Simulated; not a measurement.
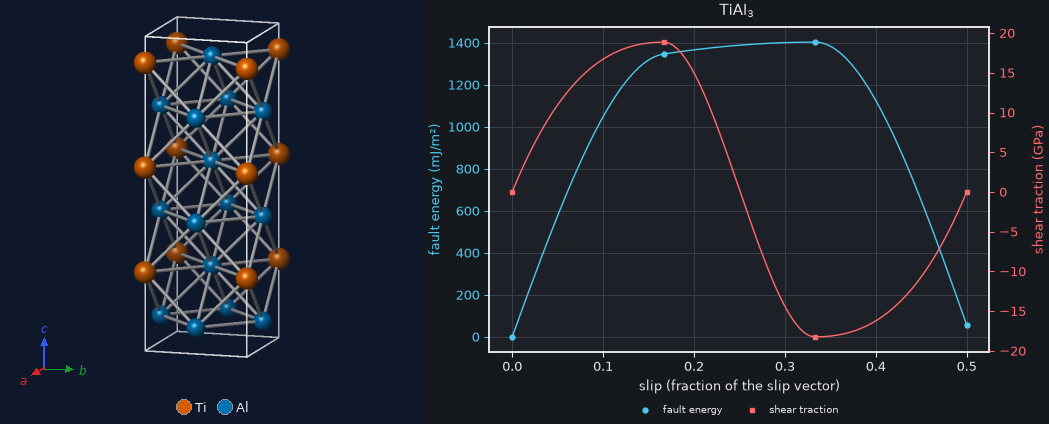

Calculation: rigid slide of a crystal across a plane by tilting cell vector c, one fault a cell, unrelaxed, by plane-wave density functional theory with PAW datasets, free energies less that of the undisturbed cell; scalar-relativistic. Level: PBEsol, no spin polarisation.

```json
{"setting": "wave cutoff", "value": "420 eV"}
{"setting": "k mesh", "value": "12×12×4"}
{"setting": "occupations", "value": "Gaussian"}
{"setting": "smearing width", "value": "0.15 eV"}
{"setting": "k shift", "value": "(0, 0, 0) (mesh steps)"}
{"setting": "start", "value": "relaxed"}
{"setting": "height of the cut", "value": "0 (fraction of cell vector c)"}
{"setting": "slip vector", "value": "(1, -1) (multiples of cell vectors a and b)"}
```

Structure:
```yaml
crystal:
  lattice:
    - [0.00000, -3.94834, 0.00000]
    - [0.00000, 0.00000, -3.94834]
    - [11.84503, 0.00000, 0.00000]
  atoms:
    - { symbol: Ti, position: [0.00000, 0.00000, 0.24998] }
    - { symbol: Ti, position: [0.00000, 0.00000, 0.58332] }
    - { symbol: Ti, position: [0.00000, 0.00000, 0.91665] }
    - { symbol: Al, position: [0.50000, 0.00000, 0.08332] }
    - { symbol: Al, position: [0.50000, 0.00000, 0.41665] }
    - { symbol: Al, position: [0.50000, 0.00000, 0.74998] }
    - { symbol: Al, position: [0.00000, 0.50000, 0.08332] }
    - { symbol: Al, position: [0.00000, 0.50000, 0.41665] }
    - { symbol: Al, position: [0.00000, 0.50000, 0.74998] }
    - { symbol: Al, position: [0.50000, 0.50000, 0.91665] }
    - { symbol: Al, position: [0.50000, 0.50000, 0.24998] }
    - { symbol: Al, position: [0.50000, 0.50000, 0.58332] }
```

Figure. Fault energy and shear traction against slip for TiAl₃, space group Pm-3m (No. 221). The cell is drawn beside the plot.

The highest fault energy among the points, a lower bound to the barrier to rigid slip along this vector, is 1400 mJ/m² at slip 0.333; a local minimum shows at slip 0.5 or so, which may mark a metastable fault. The shear traction goes from 0.00 GPa at slip 0.0000 to 0.00 GPa at 0.5000, not monotonically, with a high of 18.86 GPa at 0.1667 and a low of −18.24 GPa at 0.3333.

Timing: 4 of the runs behind this (PBEsol single point; inputs of 12 atoms) took 29 to 97 s of wall time each, on 2 threads of Arm Neoverse V1 or Arm Neoverse V2. Launch command: `dft run input.yaml --threads 2 --pin off --max-ram 5120MiB --backend cpu --events-out ev --progress --plain --runs-dir out`. The hosts were shared with other jobs. The program was a development build.
